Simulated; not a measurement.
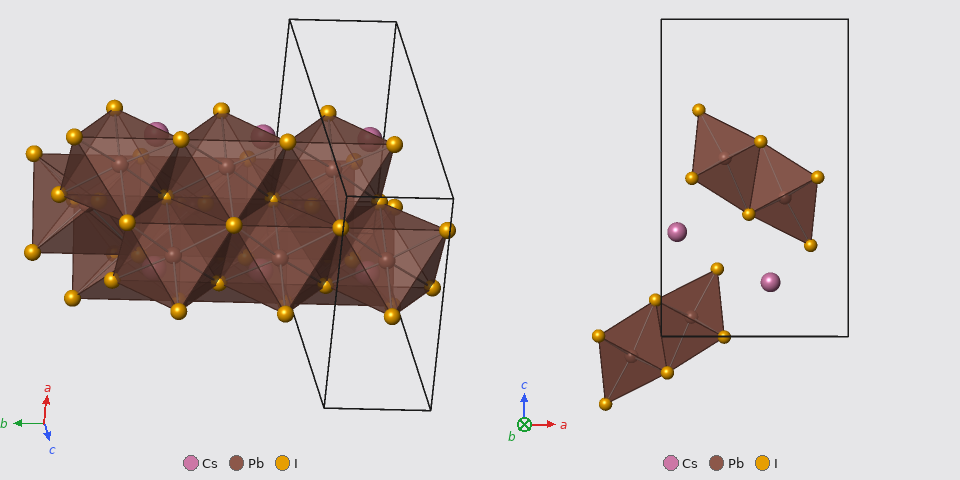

Polyhedra are drawn about Pb (bonds: I–Pb below 3.8 Å); other atoms are plain spheres. Two views of the same piece.

CsPbI₃ (space group Pnma, No. 62): a calculation's input that goes back to an entry of the Crystallography Open Database (an earlier step may have relaxed or displaced it).

Question: What figure surrounds each Pb atom, and what does it share with the other drawn polyhedra?

Answer: Pb: PbI6 octahedron, sharing edges with four neighbours.

Question: What is the connectivity of the polyhedra: isolated, groups, chains, layers or framework?

Answer: They form chains of edge-sharing octahedra along [010]. Their corner atoms also have Cs as close neighbours (those links are not drawn).

A run of the PBE single point behind this took 77 s of wall time on 4 threads of Intel Xeon Platinum 8375C (Ice Lake). Shared host; development build.
